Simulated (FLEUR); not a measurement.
System: In, space group I4/mmm (No. 139).

Starting cell:
```
CELL_PARAMETERS angstrom
-1.62547 1.62547 2.47370
1.62547 -1.62547 2.47370
1.62547 1.62547 -2.47370
ATOMIC_POSITIONS crystal
In 0.00000 0.00000 0.00000
```

How it was computed, with FLEUR MaX-R8.1 (later development tree): all-electron LAPW DFT, no spin polarisation; energies at scaled volumes of the given cell, shape and fractions fixed, counted from the fit's minimum, third-order Birch-Murnaghan fit. Level: AM05.

```tsv
setting	value
k mesh	11×11×11
occupations	Fermi–Dirac
smearing width	0.05 eV
potentials	all electron
program settings	basis FLAPW, kmax 4.1 1/bohr
```

Predict the energy against volume. The volume takes the values 24.57, 25.10, 26.14, 27.19, 27.71 Å³/atom.

A third-order Birch–Murnaghan fit gives V0 = 25.67 Å³/atom, B0 = 42.3 GPa and B′ = 5.9. The energy is 6.77 meV/atom at volume 24.57 Å³/atom and 17.99 meV/atom at 27.71 Å³/atom; the lowest computed point is at volume 26.14 Å³/atom (1.07 meV/atom).

```json
{"volume (Å³/atom)": "24.57", "energy (meV/atom)": "6.77"}
{"volume (Å³/atom)": "25.10", "energy (meV/atom)": "1.80"}
{"volume (Å³/atom)": "26.14", "energy (meV/atom)": "1.07"}
{"volume (Å³/atom)": "27.19", "energy (meV/atom)": "10.49"}
{"volume (Å³/atom)": "27.71", "energy (meV/atom)": "17.99"}
```

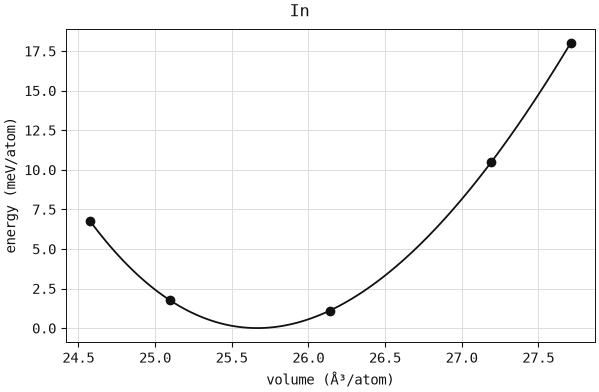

Caveats: the atomic fractions, and in a volume scan the shape, are frozen while scaling, which makes layered, chain and framework solids too stiff.
